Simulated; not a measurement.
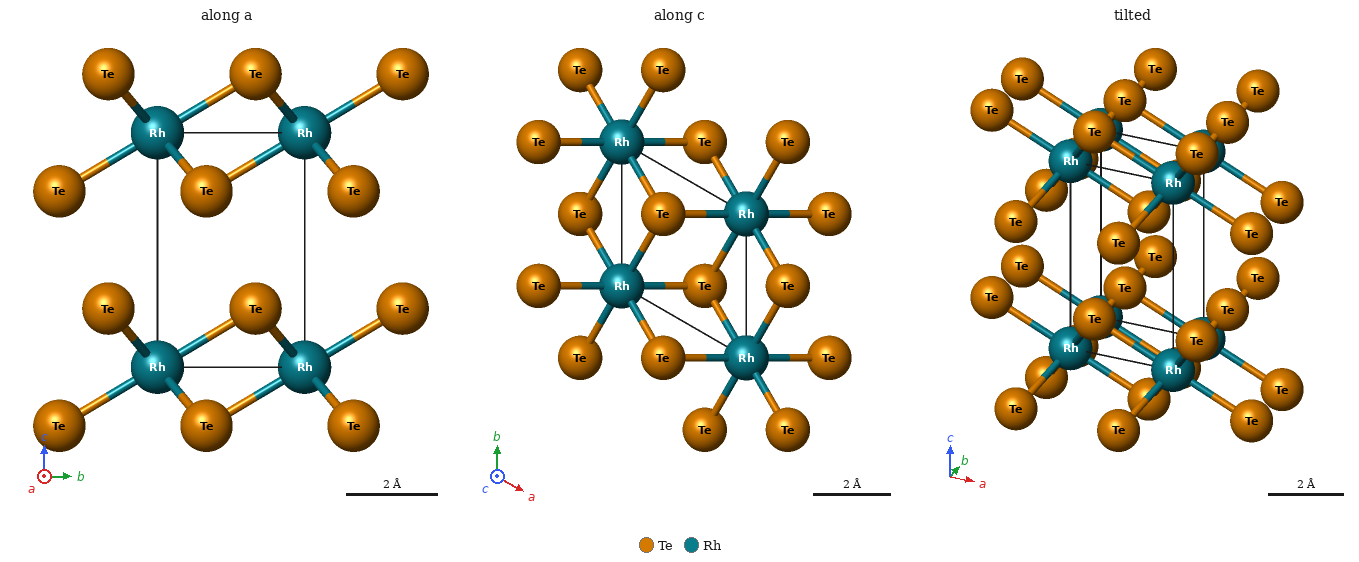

Structure drawing (ball-and-stick), viewed along the a axis, along the c axis and slightly off an axis. The frame is the conventional unit cell; atoms at its boundary are shown with their periodic copies. Some atoms of the next cells are drawn as well. Cell: a = 3.751 Å, b = 3.751 Å, c = 5.176 Å, α = 90.00°, β = 90.00°, γ = 120.00°.

This is Te2Rh. It belongs to space group P-3m1 (No. 164) and has a primitive hexagonal lattice. The structure is of the kind named cadmium iodide (CdI₂, 1T) type. The cell comprises 1 formula unit: 2 Te, 1 Rh. Te sits among three Rh in a trigonal pyramidal arrangement at about 2.5 Å. Rh is coordinated by six Te in a distorted octahedral arrangement at about 2.5 Å. The contacts within bonding distance build Te2Rh layers parallel to (001).

Its origin is a structure as deposited in the Crystallography Open Database. Earlier steps of the study may have refined or changed the cell and positions. It was set up as input for a calculation with the program.

The PBE+U single point behind this (3 atoms in its input) lasted 0.17 s of wall time on one thread (processor not recorded). Launch command: `dft run input.yaml --threads 1 --pin off --max-ram 1331MiB --backend cpu --events-out ev --progress --plain --runs-dir out`. The program was a development build.
